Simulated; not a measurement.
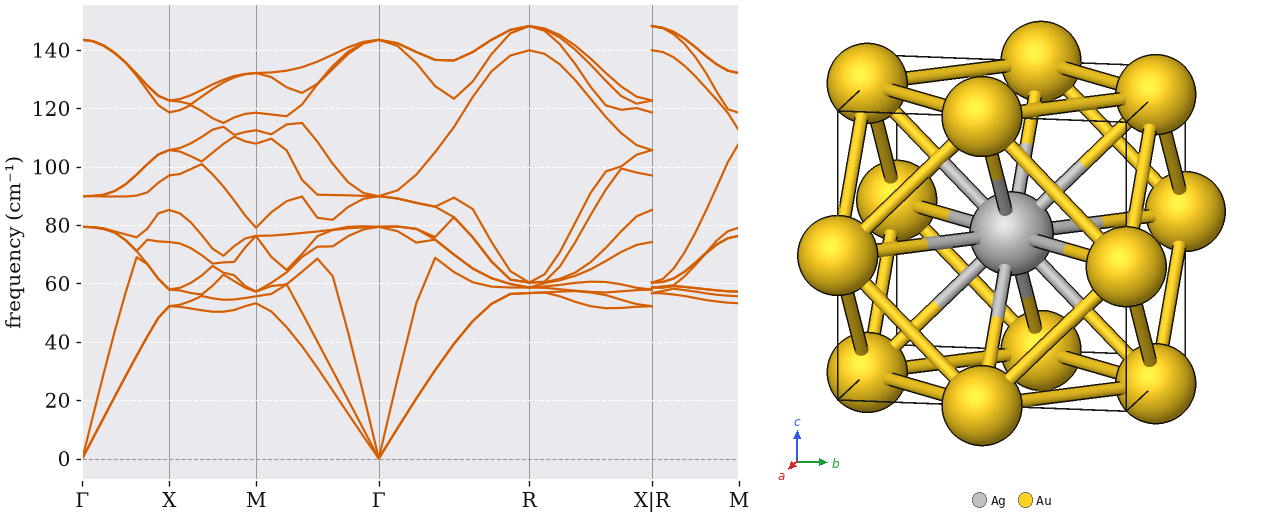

The plot gives the computed phonon dispersion along Γ–X–M–Γ–R–X|R–M for AgAu₃, space group Pm-3m (No. 221). Imaginary frequencies are drawn as negative. The conventional cell is drawn beside the plot.

Starting cell:
```yaml
crystal:
  lattice:
    - [4.15194, 0.00000, 0.00000]
    - [0.00000, 4.15194, 0.00000]
    - [0.00000, 0.00000, 4.15194]
  atoms:
    - { symbol: Ag, position: [0.50000, 0.50000, 0.50000] }
    - { symbol: Au, position: [0.50000, 0.00000, 0.00000] }
    - { symbol: Au, position: [0.00000, 0.50000, 0.00000] }
    - { symbol: Au, position: [0.00000, 0.00000, 0.50000] }
```

How it was computed, with an electronic-structure code: harmonic phonon frequencies at points of high symmetry, interpolated from the force constants of a q mesh with the long-range term in polar insulators, imaginary frequencies are negative; plane waves with PAW datasets, Γ-centred k mesh. Level: PBE, no spin polarisation.

- wave cutoff: 420 eV
- k mesh: 10×10×10
- occupations: Fermi–Dirac
- smearing width: 0.15 eV
- pressure: 0 GPa
- phonon method: linear response
- q mesh: 2×2×2

This calculation gives: highest frequency on the path 148.2 cm⁻¹ and lowest frequency at R 56.7 cm⁻¹.

Now the cell is compressed by 2.0 % in volume, to 17.54 Å³/atom. Predict the effect.

The highest frequency on the path rises from 148.2 to 157.0 cm⁻¹ (+5.9 %) and the lowest frequency at R rises from 56.7 to 60.1 cm⁻¹ (+6.0 %). The shift of the highest frequency on the path amounts to a Grüneisen parameter of 2.86.

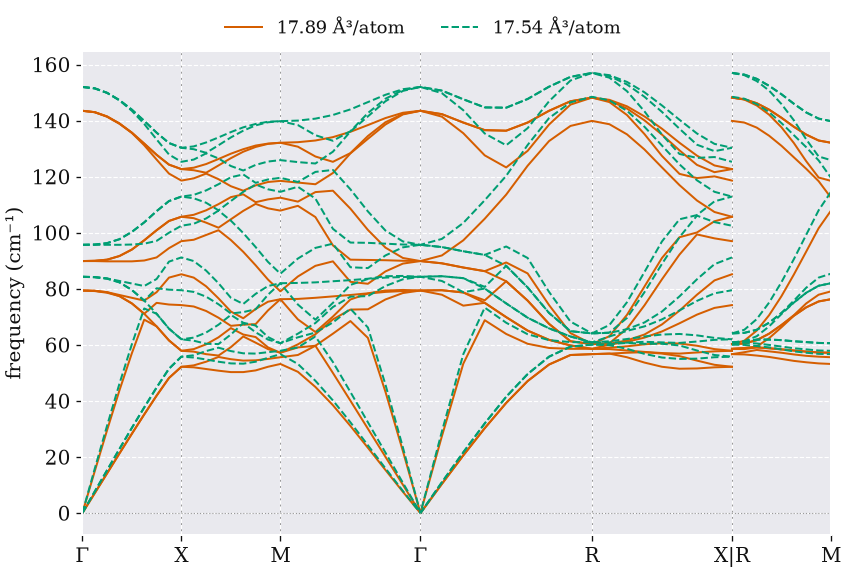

The two results together.

For both, limits of the calculation: metal sensitive to the k mesh.

Timing: of two timed runs behind this (PBE phonon), the shorter took 11 min of wall time and the longer 12 min, on 2 threads of Arm Neoverse V1. Launch command: `dft run input.yaml --threads 2 --pin off --max-ram 6144MiB --backend cpu --events-out ev --progress --plain --runs-dir out`. The hosts were shared with other jobs. The program was a development build.
